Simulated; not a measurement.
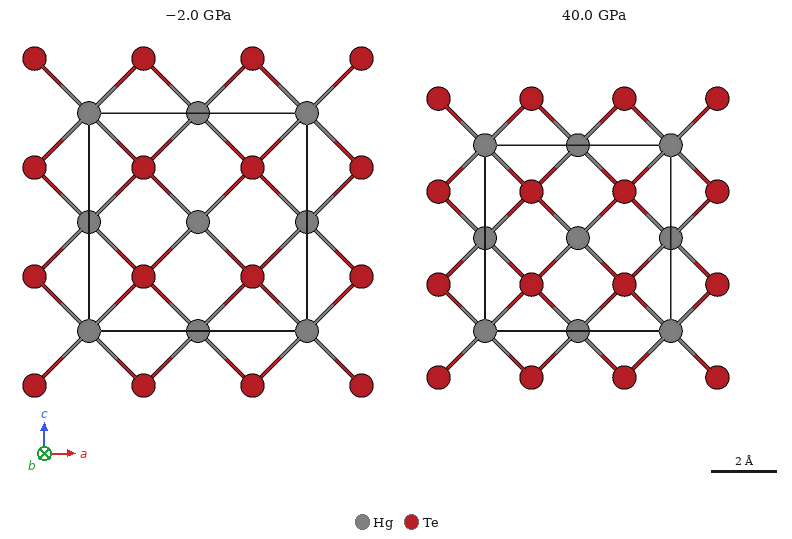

A crystal of HgTe (set up in F-43m), relaxed (cell and atoms) at several target pressures. The picture shows the first and the last member. A ball-and-stick model of the conventional cell (4 times the calculation's cell), seen along the b axis. Lengths and directions refer to the drawn axes.

Computed with an electronic-structure code: DFT PBE, scalar-relativistic, plane waves, PAW. (plane-wave cutoff 420 eV; k-point mesh 12 × 12 × 12; occupations gaussian; smearing width 0.1 eV; no spin polarisation; cell and atoms relaxed; force threshold 0.008 eV/Å)

| pressure (GPa) | volume (Å³/atom) | a (Å) |
| --- | --- | --- |
| −2.0 | 39.403 | 6.806 |
| 0.0 | 36.800 | 6.652 |
| 2.0 | 34.970 | 6.540 |
| 5.0 | 32.946 | 6.412 |
| 10.0 | ? | ? |
| 20.0 | 27.723 | 6.053 |
| 40.0 | 24.438 | 5.804 |

> Fill in the missing row.

Murnaghan's form V = V₀(1 + B′P/B₀)^(−1/B′), with V₀ = 36.800 Å³ from the row at zero pressure, fits the other rows with B₀ = 34.6 GPa and B′ = 4.47 (largest miss 0.064 Å³). At 10.0 GPa it gives 36.800 × (1 + 4.47 × 10.0/34.6)^(−1/4.47) = 30.568 Å³ per atom. The calculation gives 30.642 Å³/atom (a = 6.258 Å). The estimate is 0.074 Å³/atom too low. From the first member to the last: Hg–Te 2.947 → 2.513 Å.

The whole series:

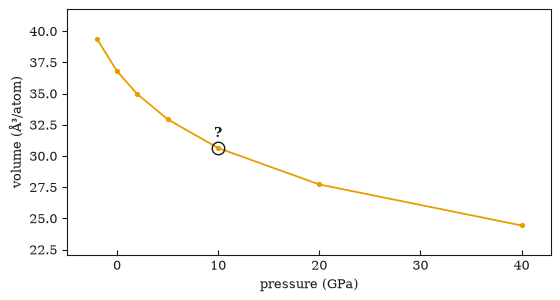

Run times: 7 of the runs behind this (inputs of 2 atoms) took 72 to 89 s of wall time each (median 77 s), on one thread of Arm Neoverse N1. Of these: PBE cell relaxation, 89 s. Launch command: `dft run input.yaml --threads 1 --pin off --max-ram 1331MiB --backend cpu --events-out ev --progress --plain --runs-dir out`. The hosts were shared with other jobs. The program was a development build.
